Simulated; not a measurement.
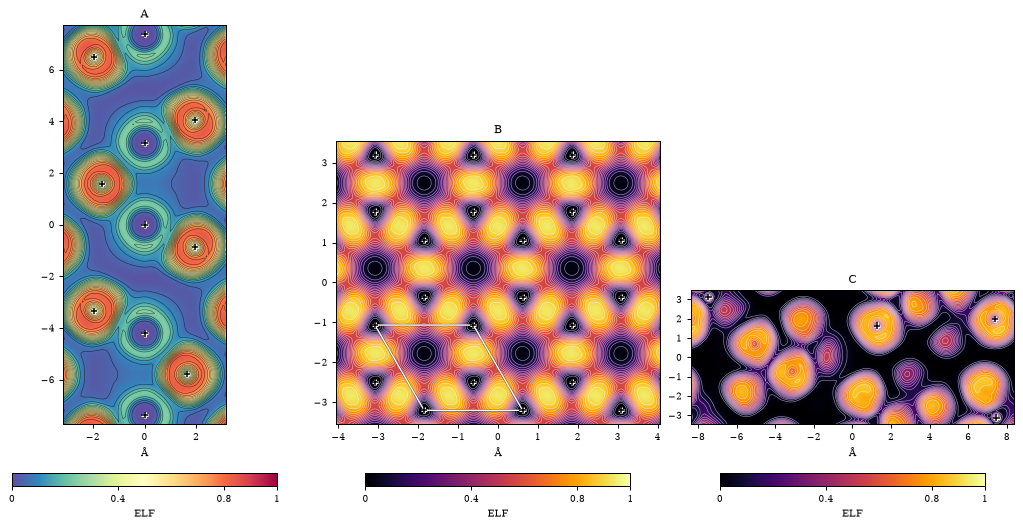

The electron localisation function of 3 systems, each on a plane through atoms (crosses mark nuclei in the plane).

The calculation used DFT PBE, scalar-relativistic, plane waves, PAW.

System 1: C, the (001) plane of the conventional cell. Space group P6₃/mmc; a cell that goes back to a database of computed crystals (as listed there, or changed since), not necessarily the ambient phase.

```cif
data_structure
_symmetry_space_group_name_H-M 'P 1'
_symmetry_Int_Tables_number 1
_cell_length_a 2.4665
_cell_length_b 2.4665
_cell_length_c 8.4654
_cell_angle_alpha 90.000
_cell_angle_beta 90.000
_cell_angle_gamma 120.000
_cell_volume 44.60
loop_
_atom_site_label
_atom_site_type_symbol
_atom_site_fract_x
_atom_site_fract_y
_atom_site_fract_z
_atom_site_occupancy
C1 C 0.00000 0.00000 0.25000 1
C2 C 0.00000 0.00000 0.75000 1
C3 C 0.33333 0.66667 0.25000 1
C4 C 0.66667 0.33333 0.75000 1
```

System 2: SiO2, the (111) plane of the conventional cell. Space group I2₁2₁2₁; a cell that goes back to a database of computed crystals (as listed there, or changed since), not necessarily the ambient phase.

```xyz
24
Lattice="4.2510 0.0000 0.0000 0.0000 4.6971 0.0000 0.0000 0.0000 15.4727" Properties=species:S:1:pos:R:3 pbc="T T T"
Si    0.0000    3.5228    6.7602
Si    2.1255    1.1743   14.4965
Si    2.1255    1.1743    2.9460
Si    0.0000    3.5228   10.6823
Si    2.1255    3.5228    4.7903
Si    0.0000    1.1743   12.5267
Si    0.0000    1.1743    0.9762
Si    2.1255    3.5228    8.7125
O     1.0100    4.3029    5.7280
O     3.1355    1.9544   13.4643
O     1.0100    0.3941    2.0084
O     3.1355    2.7427    9.7447
O     3.2409    1.9544    2.0084
O     1.1155    4.3029    9.7447
O     3.1882    0.3419    0.0000
O     1.0627    2.6905    7.7363
O     1.4594    2.3485    3.8682
O     3.5849    0.0000   11.6045
O     2.7916    0.0000    3.8682
O     0.6661    2.3485   11.6045
O     1.0627    2.0066    0.0000
O     3.1882    4.3551    7.7363
O     3.2409    2.7427    5.7280
O     1.1155    0.3941   13.4643
```

System 3: In2O3, the (100) plane of the conventional cell. Space group R-3c; a cell that goes back to a database of computed crystals (as listed there, or changed since), not necessarily the ambient phase.

```
In O
1.0
     5.57524    0.00000    0.00000
    -2.78762    4.82830    0.00000
     0.00000    0.00000   14.75709
In O
12 18
Cartesian
  0.0000 0.0000 2.1073
  2.7876 1.6094 7.0263
  0.0000 3.2189 11.9453
  0.0000 3.2189 0.3523
  0.0000 0.0000 5.2712
  2.7876 1.6094 10.1904
  2.7876 1.6094 2.8118
  0.0000 3.2189 7.7308
  0.0000 0.0000 12.6498
  0.0000 3.2189 4.5667
  0.0000 0.0000 9.4859
  2.7876 1.6094 14.4048
  0.8267 1.4319 3.6893
  3.6143 3.0413 8.6083
  0.8267 4.6508 13.5274
  -1.9609 3.3964 3.6893
  3.6143 0.1775 8.6083
  0.8267 1.7870 13.5274
  3.9218 0.0000 3.6893
  1.1342 1.6094 8.6083
  -1.6534 3.2189 13.5274
  1.9609 0.1775 1.2297
  -0.8267 1.7870 6.1488
  1.9609 3.3964 11.0678
  4.4410 1.6094 1.2297
  1.6534 3.2189 6.1488
  1.6534 0.0000 11.0678
  1.9609 3.0413 1.2297
  -0.8267 4.6508 6.1488
  -0.8267 1.4319 11.0678
```

> Which map belongs to which system?

Panel A is system 3, In2O3: the plane holds In and O. In–O (2.16 Å): the ELF peaks at about 0.80 in the valence shell of O, 0.6 Å from its nucleus, and is about 0.15 at the midpoint (no shared electron pair shows on this line). Panel B is system 1, C: the plane holds C. C–C (1.42 Å): the ELF peaks at about 0.95 between the atoms. Panel C is system 2, SiO2: the plane holds Si and O.

Run times: 3 timed runs behind this (PBE cell relaxation; inputs of 4 to 12 atoms) took 20 s to 3.5 min of wall time each, on 2 to 4 threads of Arm Neoverse V1 or Arm Neoverse V2. Launch command of the longest: `dft run input.yaml --threads 2 --pin off --max-ram 5120MiB --backend cpu --events-out ev --progress --plain --runs-dir out`. The hosts were shared with other jobs. The program was a development build.
